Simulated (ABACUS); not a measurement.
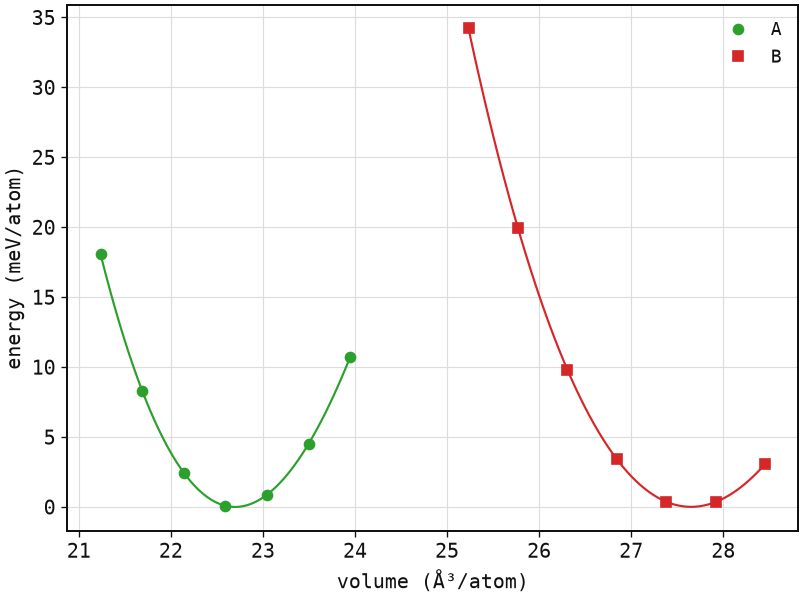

The figure compares two calculations of the energy against volume, each curve from its own zero. The first is for Sr₃SnO, space group Pm-3m (No. 221).

The cell holds 5 atoms.

How it was computed, with ABACUS 3.10.1: DFT in plane waves or numerical atomic orbitals with pseudopotentials, no spin polarisation; energies at scaled volumes of the given cell, shape and fractions fixed, counted from the fit's minimum, third-order Birch-Murnaghan fit. Level: PBE.

| setting | value |
| --- | --- |
| k mesh | 5×5×5 |
| occupations | Fermi–Dirac |
| smearing width | 0.05 eV |
| potentials | PseudoDojo NC SR 0.4.1 PBE standard |
| wave cutoff | 1143 eV |
| density cutoff | 4572 eV |
| program settings | basis pw |

In the second, Sr is replaced by Ca on all its sites, which gives Ca₃SnO in the same structure. The second calculation uses k mesh 6×6×6.

### Which of A and B is the second calculation, and what did the change do?

A. The equilibrium volume falls from 27.65 to 22.70 Å³/atom (−18 %) and the bulk modulus rises from 44.1 to 54.8 GPa (+24 %).

V0 and the bulk modulus come from third-order Birch–Murnaghan fits.

Timing: 16 timed runs behind this (PBE equation of state; inputs of 5 atoms) took 16 s to 4.9 min of wall time each (median 36 s), on 4 MPI ranks of Intel Xeon Platinum 8375C (Ice Lake) or Intel Xeon Platinum 8488C (Sapphire Rapids). Launch command: `OMP_NUM_THREADS=1 mpirun -np 4 abacus > log`. The hosts were shared with other jobs, which can slow a run.
